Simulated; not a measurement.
## A point defect in Si: an electron-density study

Supercell: a = 7.59 Å, b = 7.59 Å, c = 12.71 Å, α = 90.00°, β = 90.00°, γ = 120.00°.

Computed with DFT PBE, scalar-relativistic, plane waves, PAW.

Core electrons are frozen (PAW), so the maps are meaningful between the atoms, not at the nuclei.

## 1. The defect

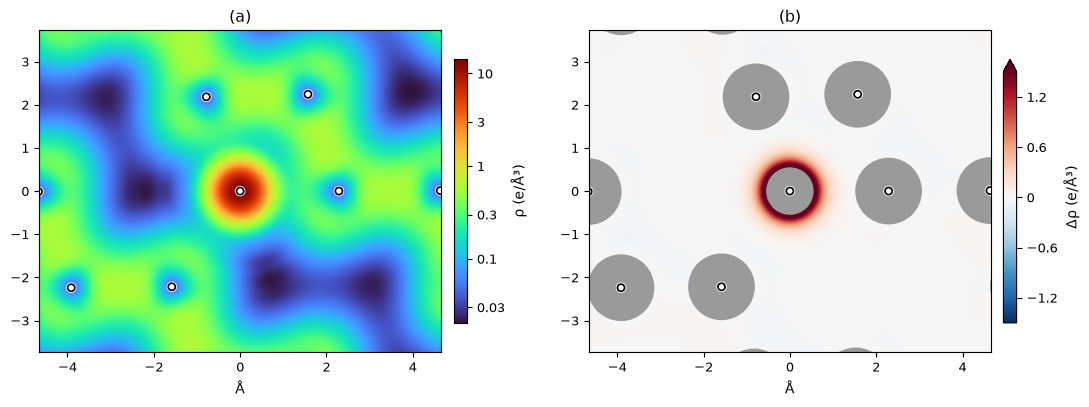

A point defect in Si, in a 32-site supercell (relaxed): (a) valence pseudo-density and (b) its difference from the perfect crystal, on a plane through the defect site (centre) and two of its neighbours; periodic copies of the defect may show near the edges. Circles mark nuclei; grey discs cover the cores in (b).

Host space group P6_3/mmc; k mesh 3×3×1, Gaussian smearing of 0.05 eV; spin-polarised. Periodic copies of the defect are only 7.6 Å apart, so its states may overlap. The defect started at one place with small seeded moments; other sites and spin states weren't tried.

Which defect is it: interstitial H, interstitial F or interstitial Li?

Interstitial F: the cell holds an extra atom off the host sites. Counted by group (filled d shells left out), the cell holds 7 valence electrons more than the perfect one, and no moment. The electron count is odd, yet no moment remains: both spins share partly filled bands (by smearing, or filled at some k-points only), which isn't shown to be the ground state.

## 2. States near the Fermi level

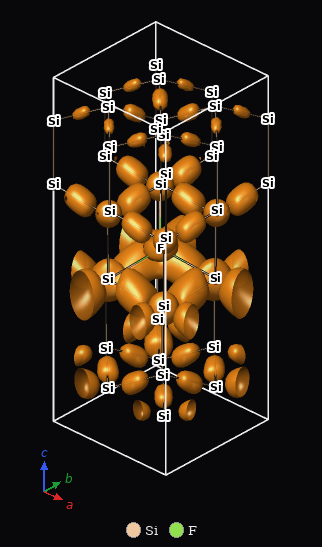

Interstitial F in Si (32-site supercell, relaxed). Density of the Kohn–Sham states between −0.25 and +0.25 eV from the Fermi level, scaled to one electron: orange surface at 0.005 1/Å³, in the supercell (defect at the centre) seen at an oblique angle.

Is this a localised defect state, and where does it sit?

The summed density of these states is spread over much of the cell: about 20 % lies on the five atoms within 2.4 Å of the site, out of 33.
- Shares are sums over atomic cells sized by the Bader volumes.
- Projected on a minimal set of atomic orbitals, a measure other than the cells, its character is Si 3p (over 95 %).
- The window holds 2.0 one-electron states a cell.
- The perfect supercell's gap on this k mesh is 0.6 eV (semilocal functionals narrow gaps, and a coarse mesh can miss the band edges).
- The defect cell has no gap at its Fermi level, and these states belong to a host band.

## 3. Changing the charge

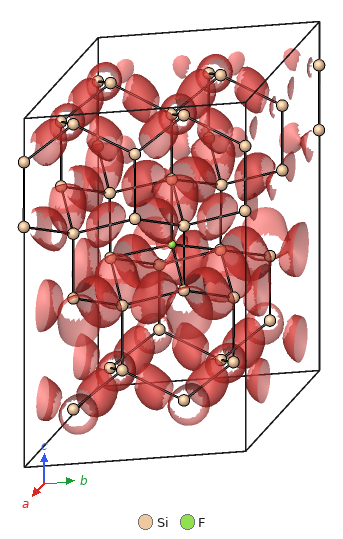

Interstitial F in Si (32-site supercell, charge −1 at the neutral defect's positions). Change of density from the neutral defect, for each electron added, positive where density is gained: red surfaces at +0.003, none at −0.003 1/Å³, in the supercell (defect at the centre) seen at an oblique angle (the regions close to the nuclei are left out). Cores are masked to 0.8 Å (Si) and 0.6 Å (F).

Host space group P6_3/mmc; k mesh 3×3×1, Gaussian smearing of 0.05 eV; spin-polarised; the charge is compensated by a uniform background, with no correction for the cell's size. The F atom has relaxed 1.3 Å away from where it was put; distances are from its end position. Periodic copies of the defect are only 7.6 Å apart, so its states may overlap. The defect started at one place with small seeded moments; other sites and spin states weren't tried.

Where does the charge come from or go?

The map is the change of the whole density, so it holds the host's screening as well as the carrier: under 10 % of it stands above the even share that like atoms far from the site hold, and about 15 % lies on the five atoms within 2.4 Å of the site, out of 33.
- Shares are sums over atomic cells sized by the Bader volumes.
- Neither charge state keeps a moment in this calculation; in the one with an odd electron count both spins share partly filled bands, which isn't shown to be the ground state.
- The neutral cell has no gap at its Fermi level: its highest electrons sit in a partly filled band, so moments needn't be whole; PBE's narrow gaps, its spreading of carriers and the small cell can add to this.

Run times: 2.5 min (neutral defect), 2.2 s (perfect supercell), 22 s (state densities) and 2.6 min (charged defect), on 4 threads of Arm Neoverse V2, with other jobs on the host.
